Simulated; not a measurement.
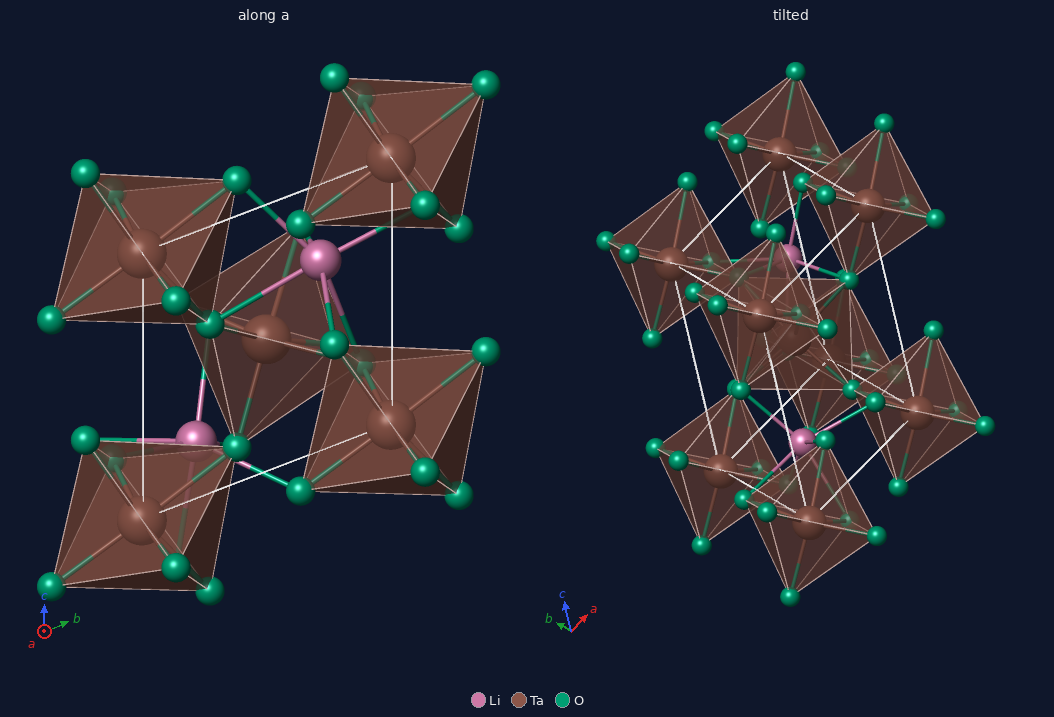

Drawn in the polyhedral manner and seen along the a axis and slightly off an axis. The edges of the simulation cell are marked. Some atoms of the next cells are drawn as well.

Full input:
```yaml
crystal:
  lattice:
    - [2.5953781628, 1.4984422809, 4.6400754811]
    - [-2.5953781628, 1.4984422809, 4.6400754811]
    - [0.0, -2.9968845619, 4.6400754811]
  atoms:
    - { symbol: Li, position: [0.7127351486, 0.7127351486, 0.7127351486] }
    - { symbol: Li, position: [0.2127351486, 0.2127351486, 0.2127351486] }
    - { symbol: Ta, position: [0.994722396, 0.994722396, 0.994722396] }
    - { symbol: Ta, position: [0.494722396, 0.494722396, 0.494722396] }
    - { symbol: O, position: [0.6323772306, 0.8762783046, 0.2682869002] }
    - { symbol: O, position: [0.8762783046, 0.2682869002, 0.6323772306] }
    - { symbol: O, position: [0.2682869002, 0.6323772306, 0.8762783046] }
    - { symbol: O, position: [0.1323772306, 0.7682869002, 0.3762783046] }
    - { symbol: O, position: [0.3762783046, 0.1323772306, 0.7682869002] }
    - { symbol: O, position: [0.7682869002, 0.3762783046, 0.1323772306] }
basis:
  ecutwfc: 420
kpoints:
  mp_grid: { grid: [6, 6, 6] }
  band_path:
    path:
      - [[0.0, 0.0, 0.0], [-0.5, -0.5, -0.5], [-0.5, -0.2361913, -0.7638087]]
      - [[-0.2361913, 0.2361913, -0.5], [0.0, 0.0, -0.5], [0.0, 0.0, 0.0], [0.0, 0.36809565, -0.36809565]]
      - [[-0.36809565, 0.0, -0.63190435], [-0.5, 0.0, -0.5], [0.0, 0.0, 0.0]]
    npoints: 14
hamiltonian:
  xc: pbe
scf:
  occupations: { method: gaussian, width: 0.02 }
  n_extra_bands: 25
output:
  forces: true
  stress: true
  eigenvalues: true
  populations: true
  dos: { projected: true, de: 0.02, nscf_kmesh: { grid: [9, 9, 9] } }
  bader: true
  write_density: true
  write_potential: true
  elf: true
  volumetric_format: npy
```
Run as:
```sh
dft run input.yaml --threads 1 --pin off --max-ram 2560MiB --backend cpu --events-out ev --progress --plain --runs-dir out
```

Run with an electronic-structure code, DFT PBE, scalar-relativistic, plane waves, PAW and these settings: an energy cutoff of 420 eV, a 6×6×6 mesh of k-points, Gaussian smearing of 0.02 eV, no spin polarisation.

Is the electronic structure metallic or gapped?

An insulator at this level, with a gap of 3.80 eV, indirect; the smallest direct gap is 3.82 eV.

What pressure does the calculation give for this cell?

The computed pressure is 0.0 GPa, close to zero.

Starting structure: a structure as deposited in the Crystallography Open Database. Earlier steps of the study may have refined or changed the cell and positions. The program was used for an electronic-structure calculation on it.

The PBE single point behind this (10 atoms in its input) needed 3.7 min of wall time on one thread of Intel Xeon Platinum 8259CL (Skylake/Cascade Lake), with a peak memory of 0.68 GiB. The host was shared with other jobs. The program was a development build.
